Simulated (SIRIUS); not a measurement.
# A series of single points on TaN

System: TaN (P-6m2, 2 atoms in the cell).
Method: Kohn-Sham DFT of a periodic cell, PBEsol, dojo-sr-pbesol-0.4.1-standard, no spin polarisation (SIRIUS 7.10.0).

The 7 runs differ only in the geometry, by an even scaling of the cell at fixed fractional positions. The structure derives from an entry of the Crystallography Open Database.

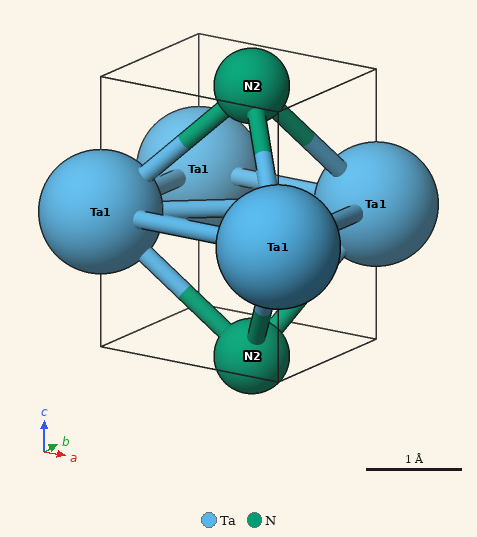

Figure 1. The structure of run 4 (ball-and-stick view of the cell of the calculation, seen slightly off an axis; atoms are numbered from 1 in the order of the input). An atom can appear more than once, as a periodic image.

## Input of run 4
```
{
  "control": {
    "processing_unit": "cpu",
    "verbosity": 2,
    "num_bands_to_print": 16,
    "print_forces": true,
    "print_stress": true
  },
  "parameters": {
    "electronic_structure_method": "pseudopotential",
    "xc_functionals": ["XC_GGA_X_PBE_SOL", "XC_GGA_C_PBE_SOL"],
    "gk_cutoff": 9.2,
    "pw_cutoff": 18.4,
    "ngridk": [10, 10, 9],
    "shiftk": [0, 0, 0],
    "smearing": "fermi_dirac",
    "smearing_width": 0.0018374661,
    "num_bands": 16,
    "num_mag_dims": 0,
    "num_dft_iter": 100,
    "energy_tol": 1e-08,
    "density_tol": 1e-06
  },
  "iterative_solver": {
    "type": "davidson",
    "min_tolerance": 1e-09,
    "tolerance_scale": [0.1, 0.25]
  },
  "mixer": {
    "type": "anderson",
    "beta": 0.7,
    "max_history": 8
  },
  "settings": {
    "tol_ne": 1e-10,
    "pseudo_grid_cutoff": 6.5
  },
  "unit_cell": {
    "lattice_vectors": [
      [5.552015354151, 0.0, 0.0],
      [-2.776007677075, 4.80818633886, 0.0],
      [0.0, 0.0, 5.448080417296]
    ],
    "atom_coordinate_units": "lattice",
    "atom_types": ["Ta", "N"],
    "atom_files": {
      "N": "N.json",
      "Ta": "Ta.json"
    },
    "atoms": {
      "Ta": [
        [0.0, 0.0, 0.5]
      ],
      "N": [
        [0.6666666667, 0.3333333333, 0.0]
      ]
    }
  }
}
```

Command:
```bash
upf_to_json N.upf
upf_to_json Ta.upf
OMP_NUM_THREADS=1 sirius.scf --input=sirius.json --output=out.json --task=0
```

Run 2 differs from it as follows:
```diff
-      [5.552015354151, 0.0, 0.0],
-      [-2.776007677075, 4.80818633886, 0.0],
-      [0.0, 0.0, 5.448080417296]
+      [5.476978921398, 0.0, 0.0],
+      [-2.738489460699, 4.743202881728, 0.0],
+      [0.0, 0.0, 5.37444868279]
```

## Results, with one run withheld

```csv
run,volume per atom (Å³),"free energy per atom, from the lowest run given (meV)",pressure (GPa)
1,10.129,27.31,18.86
2,10.345,?,?
3,10.560,0.00,2.02
4,10.776,2.17,−5.14
5,10.991,13.47,−11.56
6,11.207,32.96,−17.33
7,11.422,59.80,−22.50
```

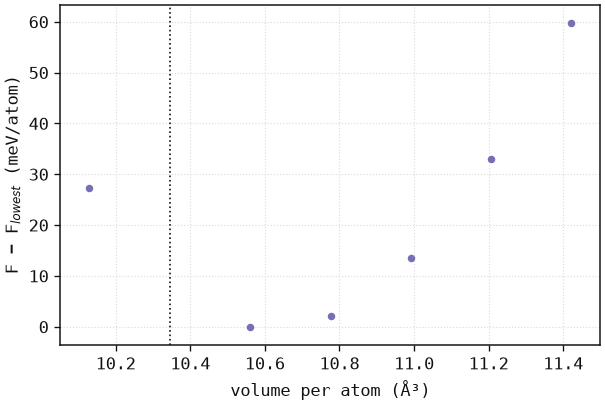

Figure 2. Free energy per atom of the runs given; the dotted line marks run 2.

Estimate the energy of run 2 from the others.

A cubic polynomial in V^(−2/3) (the Birch–Murnaghan form), fitted to the 6 runs given, misses them by at most 0.03 meV per atom. With x = V^(−2/3) − 0.20425 Å⁻², it reads F = 4.3273 − 3429.5 x + 6.248e+05 x² + 4.1518e+05 x³ (meV per atom). At run 2 it gives 7.97 meV per atom, and the run itself gives 7.99. The slope of the fit gives a pressure −dF/dV of 9.98 GPa there, and the run prints 9.99 GPa. The fit has its minimum at 10.619 Å³ per atom, where V d²F/dV² gives 361 GPa. Cell shape and fractional positions are held, so this is the stiffness under even scaling; the relaxed bulk modulus wasn't computed.

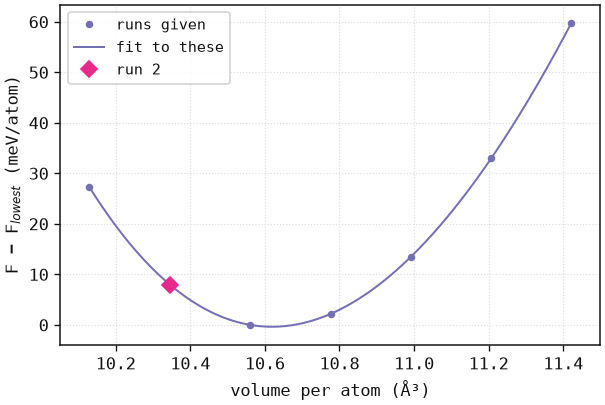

Figure 3. The fit and the withheld run.

## Some lines of the output (run 2)
```
[...]
[find] Efermi                         :       0.76796121
[find] Total energy                   :     -75.51592793 (Ha),    -151.03185585 (Ry)
[find] Free energy (E-TS)             :     -75.51593843 (Ha),    -151.03187686 (Ry)
[find] Efermi                         :       0.76797400
[find] Total energy                   :     -75.51592799 (Ha),    -151.03185598 (Ry)
[find] Free energy (E-TS)             :     -75.51593850 (Ha),    -151.03187699 (Ry)
[find] Efermi                         :       0.76804577
[find] Total energy                   :     -75.51592801 (Ha),    -151.03185603 (Ry)
[find] Free energy (E-TS)             :     -75.51593852 (Ha),    -151.03187704 (Ry)
[find] Efermi                         :       0.76803118
[find] Total energy                   :     -75.51592802 (Ha),    -151.03185603 (Ry)
[find] Efermi                         :       0.76802831
[find] Efermi                         :       0.76802877
[find] Efermi                         :       0.76802883
```

Notes: Spin–orbit coupling is left out, which matters for Ta.

Run times: 7 timed runs behind this (PBEsol single point; inputs of 2 atoms) took 47 to 53 s of wall time each (median 49 s), on one thread of Arm Neoverse V1. The hosts were shared, so the times are rough.
